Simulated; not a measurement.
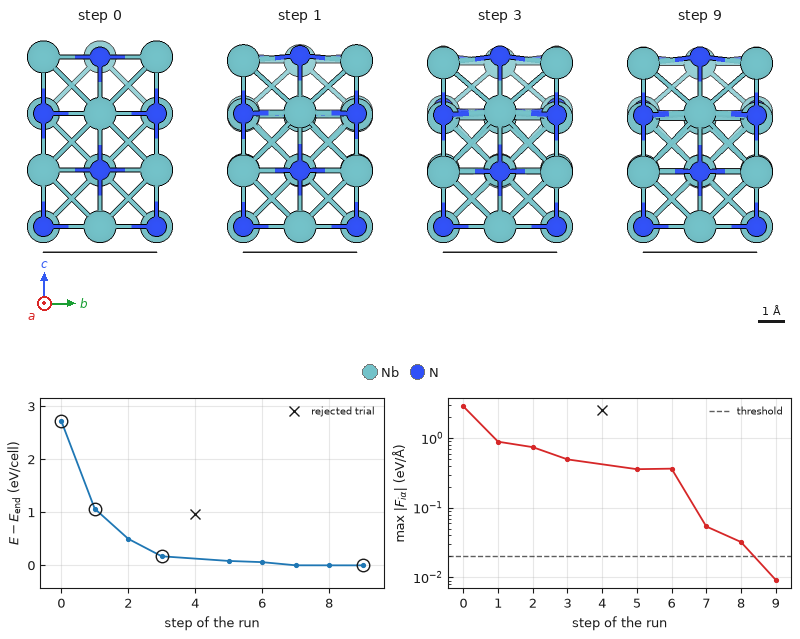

Frames of a constrained relaxation of a slab of composition NbN (cut from the Fm-3m phase), marked on the history of the run. A ball-and-stick model of the cell of the calculation, outlined in the plane, without the vacuum, seen along the a axis.

Case: stripe over 1 of 3 cells, two steps. 12 atoms are held fixed.

Level of theory: DFT PBE, scalar-relativistic, plane waves, PAW. Settings: plane-wave cutoff 420 eV; k-point mesh 3 × 8 × 1; occupations gaussian; smearing width 0.1 eV; no spin polarisation; dipole correction; atoms relaxed in a fixed cell; force threshold 0.02 eV/Å; at most 45 steps.

Question: Describe the path.

Answer: Over 8 accepted moves (9 points after the start) the energy falls by 2.727 eV per cell of the calculation. Largest force component left free by the constraints: 2.9 eV/Å at the start, 0.0092 eV/Å at the end. The line search rejected the trial step at point 4 of the run, counted from 0. The largest moves, 0.30 Å, are those of Nb atoms. By element the largest moves are Nb 0.30 Å, N 0.18 Å. The lattice vectors keep their values. Near-neighbour distances that change, for instance: Nb–Nb 3.127 → 3.481 Å, Nb–Nb 3.127 → 2.830 Å, N–Nb 2.211 → 2.465 Å, Nb–Nb 3.127 → 2.909 Å. Among the angles between lasting bonds that change: Nb–N–Nb 180.0° → 163.3°, Nb–N–Nb 180.0° → 163.8°, Nb–N–Nb 180.0° → 164.8°. Cost: 25 min on 4 threads of Arm Neoverse V1 (shared host), peak memory 5 GiB. From step 0 to 1: Nb atoms move most (0.19 Å), energy −1.658 eV per cell of the calculation. From step 1 to 3: Nb atoms move most (0.20 Å), energy −0.898 eV per cell of the calculation. From step 3 to 9: N atoms move most (0.09 Å), energy −0.171 eV per cell of the calculation.
